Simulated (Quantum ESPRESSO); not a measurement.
**Energy of InP along an even scaling of the cell**

System: InP (Fm-3m, 2 atoms in the cell).
Method: Kohn-Sham DFT of a periodic cell, PBE, SSSP 1.3 efficiency PBE, no spin polarisation (Quantum ESPRESSO 7.5).

The 7 runs differ only in the geometry, by an even scaling of the cell at fixed fractional positions. The structure derives from a Materials Project entry.

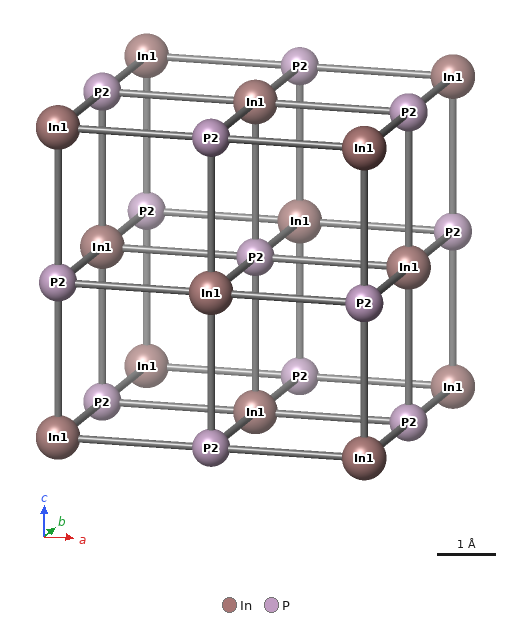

Figure 1. The structure of run 4 (ball-and-stick view of the cell 4 times as large as that of the calculation, set on its symmetry axes, seen slightly off an axis; atoms are numbered from 1 in the order of the input). An atom can appear more than once, as a periodic image.

## Input file of run 4
```
&CONTROL
  calculation = 'scf'
  prefix = 'pwscf'
  outdir = './tmp'
  pseudo_dir = './pseudo'
  tprnfor = .true.
  tstress = .true.
  disk_io = 'low'
/
&SYSTEM
  ibrav = 0
  nat = 2
  ntyp = 2
  ecutwfc = 55
  ecutrho = 440
  nbnd = 15
  occupations = 'smearing'
  smearing = 'fd'
  degauss = 0.00367493
/
&ELECTRONS
  conv_thr = 4d-10
  electron_maxstep = 120
  mixing_beta = 0.5
/
ATOMIC_SPECIES
In   114.8180 In.pbe-dn-rrkjus_psl.0.2.2.UPF
P     30.9738 P.pbe-n-rrkjus_psl.1.0.0.UPF
CELL_PARAMETERS angstrom
   0.0000000000    2.7688340000    2.7688340000
   2.7688340000    0.0000000000    2.7688340000
   2.7688340000    2.7688340000    0.0000000000
ATOMIC_POSITIONS crystal
In     0.0000000000    0.0000000000    0.0000000000
P      0.5000000000    0.5000000000    0.5000000000
K_POINTS automatic
8 8 8 0 0 0
```

## File pp_density.in of run 4
```
&INPUTPP
  prefix = 'pwscf'
  outdir = './tmp'
  filplot = 'density.dat'
  plot_num = 0
/
&PLOT
  nfile = 1
  filepp(1) = 'density.dat'
  iflag = 3
  output_format = 6
  fileout = 'density.cube'
/
```

## File pp_potential.in of run 4
```
&INPUTPP
  prefix = 'pwscf'
  outdir = './tmp'
  filplot = 'potential.dat'
  plot_num = 11
/
&PLOT
  nfile = 1
  filepp(1) = 'potential.dat'
  iflag = 3
  output_format = 6
  fileout = 'potential.cube'
/
```

Command:
```bash
OMP_NUM_THREADS=1 pw.x -in pw.in > pw.out
OMP_NUM_THREADS=1 pp.x -in pp_density.in > pp_density.out
OMP_NUM_THREADS=1 pp.x -in pp_potential.in > pp_potential.out
```

Lattice vectors (Å) and fractional positions of run 4:
```
   0.000000    2.768834    2.768834
   2.768834    0.000000    2.768834
   2.768834    2.768834    0.000000
In  0.000000  0.000000  0.000000
P   0.500000  0.500000  0.500000
```

Run 6 has the same physical settings and fractional positions; its lattice vectors (Å) are:
```
   0.000000    2.805270    2.805270
   2.805270    0.000000    2.805270
   2.805270    2.805270    0.000000
```

## Results, with one run withheld

| run | volume per atom (Å³) | free energy per atom, from the lowest run given (meV) | pressure (GPa) |
| --- | --- | --- | --- |
| 1 | 19.953 | 20.44 | 5.34 |
| 2 | 20.378 | 8.83 | 3.35 |
| 3 | 20.803 | 2.20 | 1.59 |
| 4 | 21.227 | 0.00 | 0.01 |
| 5 | 21.652 | 1.73 | −1.38 |
| 6 | 22.076 | ? | ? |
| 7 | 22.501 | 15.19 | −3.67 |

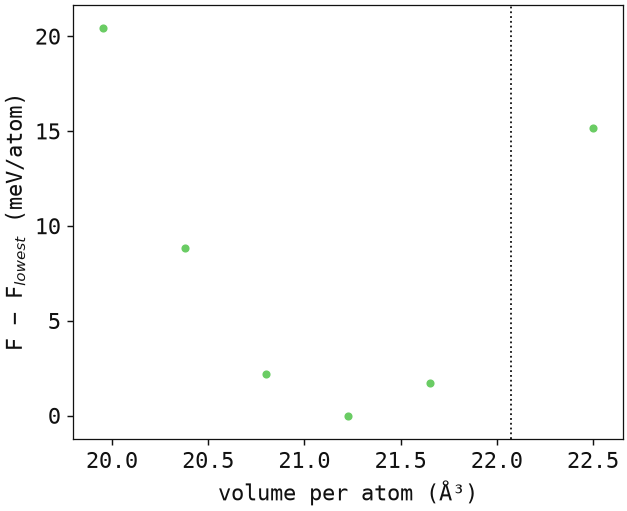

Figure 2. Free energy per atom of the runs given; the dotted line marks run 6.

Fit the runs given and predict run 6.

A cubic polynomial in V^(−2/3) (the Birch–Murnaghan form), fitted to the 6 runs given, misses them by at most 0.01 meV per atom. With x = V^(−2/3) − 0.13113 Å⁻², it reads F = 0.38011 + 990.87 x + 6.5107e+05 x² + 2.4933e+06 x³ (meV per atom). At run 6 it gives 6.91 meV per atom, and the run itself gives 6.94. The slope of the fit gives a pressure −dF/dV of −2.56 GPa there, and the run prints −2.62 GPa. The two needn't agree exactly: the fit is approximate, and the printed stress carries an error of its own. The fit has its minimum at 21.245 Å³ per atom, where V d²F/dV² gives 73.5 GPa: the bulk modulus at this level, since symmetry fixes the shape and the positions.

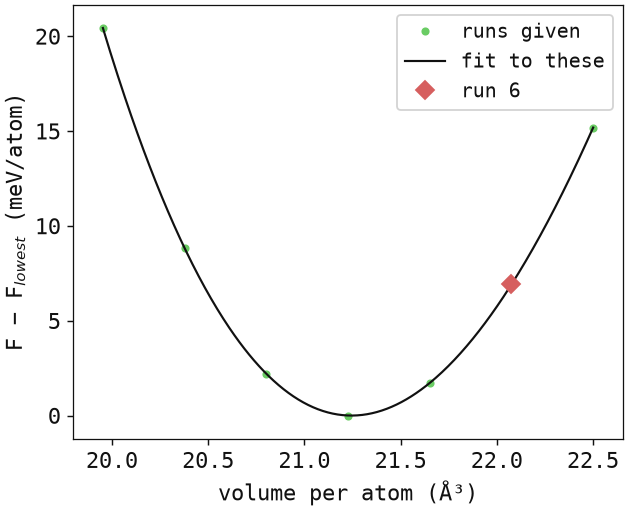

Figure 3. The fit and the withheld run.

## Some lines of the output (run 6)
```
[...]
     unit-cell volume          =     297.9550 (a.u.)^3
     number of k points=    29  Fermi-Dirac smearing, width (Ry)=  0.0037
     total energy              =    -158.86073900 Ry
     total energy              =    -158.88230207 Ry
     total energy              =    -158.88441477 Ry
     total energy              =    -158.88458064 Ry
     total energy              =    -158.88459148 Ry
     total energy              =    -158.88459162 Ry
     total energy              =    -158.88459170 Ry
     the Fermi energy is     8.5928 ev
!    total energy              =    -158.88459170 Ry
     The total energy is F=E-TS. E is the sum of the following terms:
     Computing stress (Cartesian axis) and pressure
          total   stress  (Ry/bohr**3)                   (kbar)     P=      -26.15
```

Cost: 7 timed runs behind this (PBE single point; inputs of 2 atoms) took 33 to 43 s of wall time each (median 42 s), on one thread of Intel Xeon Platinum 8259CL (Skylake/Cascade Lake). The hosts were shared, so the times are rough.
